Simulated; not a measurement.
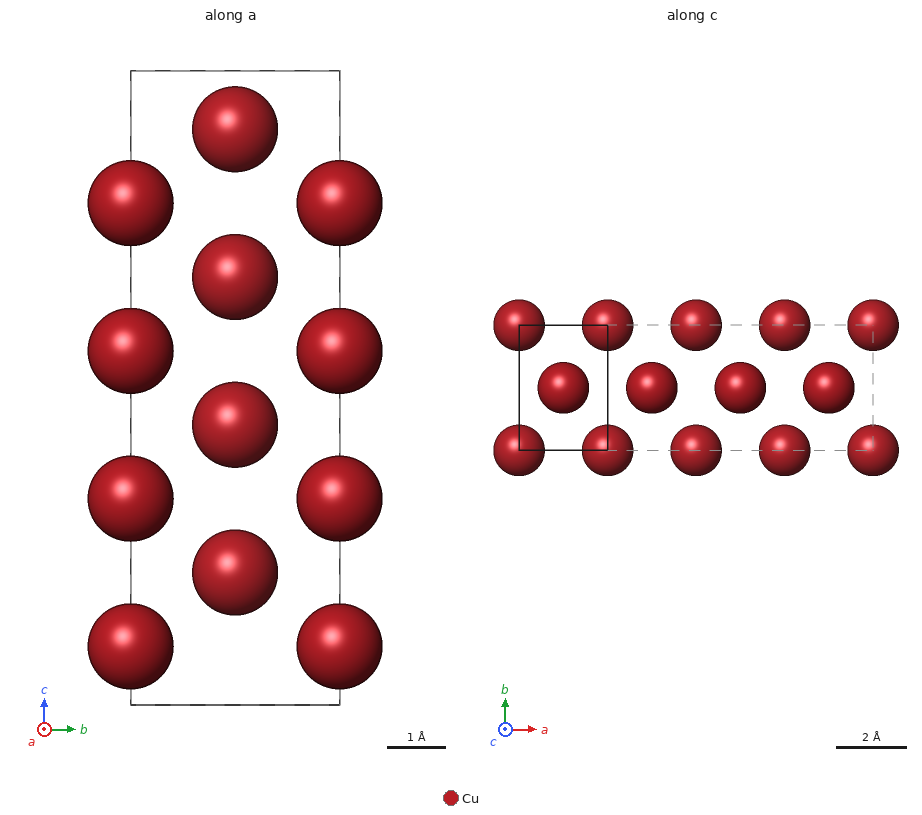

The crystal in a spheres-only representation, seen along the a axis and along the c axis. Shown are 4×1×1 repeats of the conventional unit cell, one of them outlined in solid lines.

Cu, space group Pmmn (No. 59), a = 2.56 Å, b = 3.62 Å, c = 10.97 Å, α = 90.00°, β = 90.00°, γ = 90.00°.

Run with DFT PBE, scalar-relativistic, plane waves, PAW and these settings: a 420 eV plane-wave basis, k-points about 0.14 Å⁻¹ apart, Gaussian smearing of 0.15 eV, no spin polarisation.

Question: How large a gap does the method give, if there is one?

Answer: A metal: bands cross the Fermi level.

Question: How far is the cell from zero pressure?

Answer: The computed pressure is -2.7 GPa (stretched: it would shrink).

The structure was taken from a structure as deposited in the Crystallography Open Database. The cell was then strained or its atoms displaced on purpose. It went into a calculation with the program.

At this level of theory the run's own cell isn't at rest (force components up to 0.8 eV/Å), so its distances can differ from those at equilibrium, the more so the softer the solid.

Time and hardware: the PBE single point behind this (8 atoms in its input) needed 88 s (wall time) on 2 threads of Intel Xeon at 2.5 GHz (Skylake/Cascade Lake), with a peak memory of 1.4 GiB. The host was shared, so the time is rough. The program was a development build.
